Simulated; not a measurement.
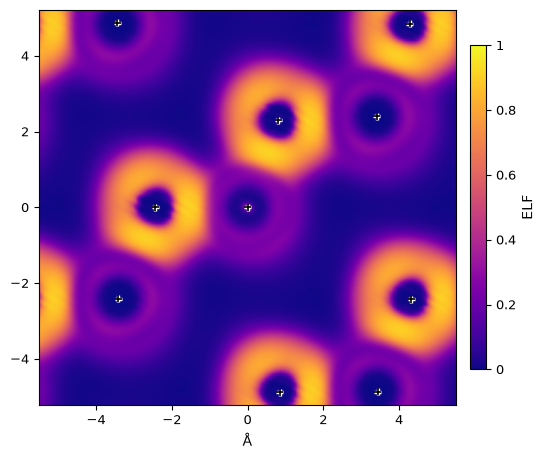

The ELF on a plane through atoms (crosses mark nuclei in the plane).

These are results of DFT PBE, scalar-relativistic, plane waves, PAW, not measurements.

Candidates:
A. In15GaP16 (cell with a defect), a = 10.32 Å, b = 10.32 Å, c = 10.32 Å, α = 109.47°, β = 109.47°, γ = 109.47°. 
B. ZnO, a = 5.61 Å, b = 5.61 Å, c = 3.28 Å, α = 90.00°, β = 90.00°, γ = 90.00°. Space group P4₂/mnm; a cell that goes back to a database of computed crystals (as listed there, or changed since), not necessarily the ambient phase.
C. CuI, a = 4.29 Å, b = 7.06 Å, c = 7.43 Å, α = 90.00°, β = 90.00°, γ = 90.00°. Space group P6₃mc; a cell that goes back to a database of computed crystals (as listed there, or changed since), not necessarily the ambient phase; computed without spin polarisation.

### Which candidate gave the map?

Candidate A: In15GaP16 on the (11̄0) plane of the calculation cell, which holds Ga, In and P. Ga–P (2.44 Å): the ELF peaks at about 0.90 in the valence shell of P, 0.9 Å from its nucleus, and is about 0.75 at the midpoint. In–P (2.60 Å): the ELF peaks at about 0.90 in the valence shell of P, 0.8 Å from its nucleus, and is about 0.55 at the midpoint.

Wall times: PBE relaxation (32 atoms), 3.3 min on 4 threads of Arm Neoverse V1; PBE cell relaxation (2 runs, 8 atoms), 50 s to 7.6 min each on 1 to 2 threads of Arm Neoverse V2. The times give a sense of scale, and aren't a controlled comparison. The hosts were shared, and the program was a development build.
